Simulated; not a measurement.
**A point defect in SnO2: densities and their changes**

Supercell: a = 13.00 Å, b = 6.83 Å, c = 6.83 Å, α = 90.00°, β = 90.00°, γ = 90.00°.

These are results of an electronic-structure code, DFT PBE, scalar-relativistic, plane waves, PAW, not measurements.

Core electrons are frozen (PAW), so the maps are meaningful between the atoms, not at the nuclei.

### 1. The defect

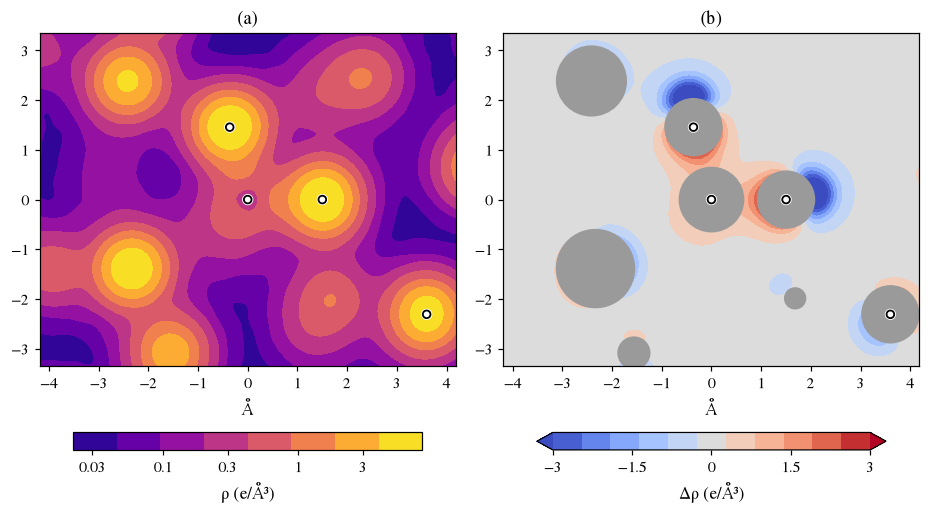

A point defect in SnO2, in a 48-site supercell (relaxed): (a) valence pseudo-density and (b) its difference from the perfect crystal, on a plane through the defect site (centre) and two of its neighbours; periodic copies of the defect may show near the edges. Circles mark nuclei; grey discs cover the cores in (b).

Host space group Imma; k mesh 1×2×2, Gaussian smearing of 0.05 eV; spin-polarised. The host cell comes from a database of computed structures, not from a measurement. Periodic copies of the defect are only 6.8 Å apart, so its states may overlap. The defect started at one place with small seeded moments; other sites and spin states weren't tried.

Which defect is it: interstitial H, interstitial B or a tin vacancy?

Interstitial B: the cell holds an extra atom off the host sites. Counted by group (filled d shells left out), the cell holds 3 valence electrons more than the perfect one, and no moment. The electron count is odd, yet no moment remains: both spins share partly filled bands (by smearing, or filled at some k-points only), which isn't shown to be the ground state.

### 2. States near the Fermi level

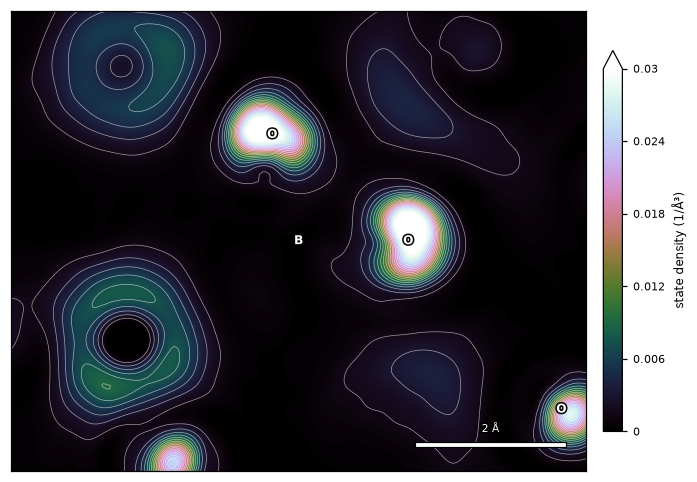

Interstitial B in SnO2 (48-site supercell, relaxed). Density of the Kohn–Sham states between −0.25 and +0.25 eV from the Fermi level, scaled to one electron: a map on a plane through the defect site (centre) and two of its neighbours; periodic copies of the defect may show near the edges.

Describe this state.

The summed density of these states is spread over much of the cell: about 10 % lies on the five atoms within 1.6 Å of the site, out of 49.
- Shares are sums over atomic cells sized by the Bader volumes.
- Projected on a minimal set of atomic orbitals, a measure other than the cells, its character is Sn 5s (40 %), O 2p (35 %) and O 2s (15 %).
- The window holds 1.5 one-electron states a cell.
- The perfect supercell's gap on this k mesh is 0.6 eV (semilocal functionals narrow gaps, and a coarse mesh can miss the band edges).
- The defect cell has no gap at its Fermi level, and these states belong to a host band.

### 3. Changing the charge

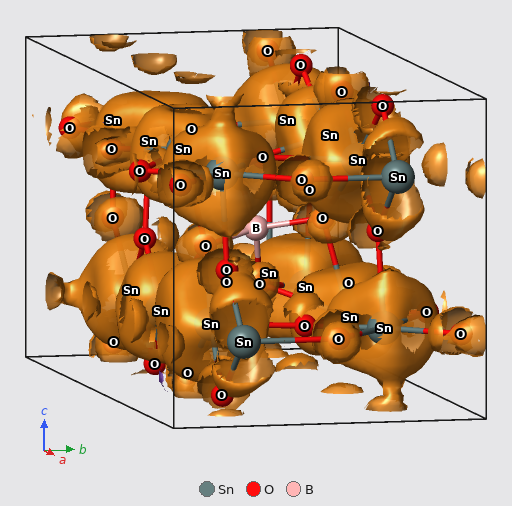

Interstitial B in SnO2 (48-site supercell, charge +1 at the neutral defect's positions). Change of density from the neutral defect, for each electron removed, positive where density is lost: orange surfaces at +0.003 and purple ones at −0.003 1/Å³, in the supercell (defect at the centre) seen slightly off an axis (the regions close to the nuclei are left out). Cores are masked to 0.9 Å (Sn), 0.6 Å (O) and 0.7 Å (B).

Host space group Imma; k mesh 1×2×2, Gaussian smearing of 0.05 eV; spin-polarised; the charge is compensated by a uniform background, with no correction for the cell's size. The host cell comes from a database of computed structures, not from a measurement. Periodic copies of the defect are only 6.8 Å apart, so its states may overlap. The defect started at one place with small seeded moments; other sites and spin states weren't tried.

Does the defect hold the charge?

The map is the change of the whole density, so it holds the host's screening as well as the carrier: about 10 % of it stands above the even share that like atoms far from the site hold, and about 10 % lies on the five atoms within 1.6 Å of the site, out of 49.
- Shares are sums over atomic cells sized by the Bader volumes.
- Neither charge state keeps a moment in this calculation; in the one with an odd electron count both spins share partly filled bands, which isn't shown to be the ground state.
- The charged cell has no gap at its Fermi level and the moment changes by less than the charge: the charge is exchanged largely with partly filled bands or levels, so in this small cell it isn't a clean charge state of the defect, whatever the isolated defect does.
- The neutral cell has no gap at its Fermi level: its highest electrons sit in a partly filled band, so moments needn't be whole; PBE's narrow gaps, its spreading of carriers and the small cell can add to this.

Cost: 5 timed runs behind this (inputs of 48 to 49 atoms) needed 11 s to 3.6 min of wall time each (median 2.4 min), on 4 threads of Arm Neoverse V2. Launch command: `dft run input.yaml --threads 4 --pin off --max-ram 10240MiB --backend cpu --events-out ev --progress --plain --runs-dir out`. The machines were shared with other jobs. The program was a development build.
